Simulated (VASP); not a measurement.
Consider ZnCu₂.

Input

```
SYSTEM = ZnCu2
PREC = Accurate
ENCUT = 520
EDIFF = 1E-6
ISMEAR = 0
SIGMA = 0.1
LREAL = .FALSE.
LASPH = .TRUE.
NELM = 100
ALGO = Normal
ISIF = 2
LWAVE = .FALSE.
LCHARG = .TRUE.
METAGGA = R2SCAN
LMIXTAU = .TRUE.
LELF = .TRUE.
LVHAR = .TRUE.
NBANDS = 24
ISTART = 1
```

Run with:

```sh
cat potpaw_PBE.64/Zn/POTCAR potpaw_PBE.64/Cu/POTCAR > POTCAR
cp INCAR.step1 INCAR
mpirun -np 1 vasp_std > vasp.out
cp INCAR.step2 INCAR
mpirun -np 1 vasp_std > vasp.out
```

Below, planes, directions and counts refer to the conventional cell (a = 2.58 Å, b = 2.58 Å, c = 6.29 Å, α = 90.00°, β = 90.00°, γ = 120.00°).

Space group P-3m1; a structure from a database of computed crystals, not necessarily the ambient phase.

These are results of Kohn-Sham DFT of a periodic cell, r2SCAN, VASP PAW PBE potentials, recommended (VASP), not measurements.

Q: What will maps of the valence pseudo-density and electron localisation function show?

A: Cu–Cu (2.53 Å): ρ is about 0.27 e/Å³ halfway; the ELF is about 0.25 at the midpoint; no shared electron pair shows on this line.
Zn–Zn (2.58 Å): ρ is about 0.26 e/Å³ halfway; the ELF is about 0.30 at the midpoint; no shared electron pair shows on this line.
Zn–Cu (2.60 Å): ρ is about 0.25 e/Å³ halfway; the ELF is about 0.25 at the midpoint: no localised pair shows between them.
Cu–Cu (2.58 Å): ρ at the midpoint is about 0.25 e/Å³; the ELF is about 0.25 at the midpoint (no shared electron pair shows on this line).

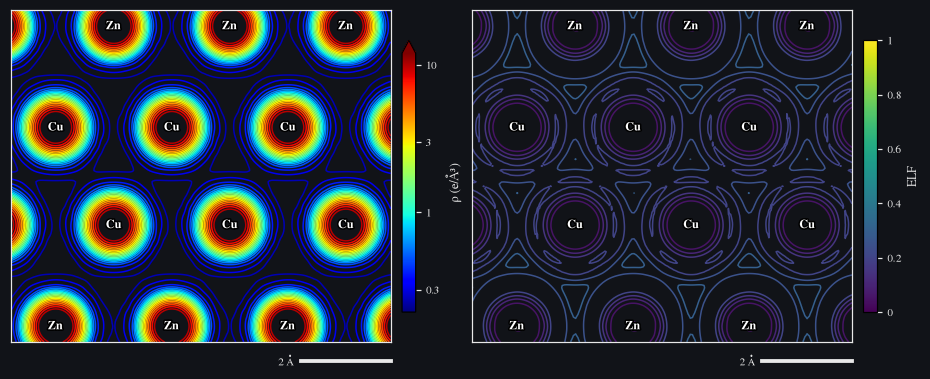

Computed valence pseudo-density and electron localisation function on the (011̄) plane of the conventional cell, in this order. 

Core electrons are frozen (PAW), and the valence fields are smoothed inside the atomic spheres.

Run time: the r2SCAN single point behind this (3 atoms in its input) needed 1.7 min on one MPI rank of AMD EPYC 9R45 (Zen 5). The host was shared with other jobs.
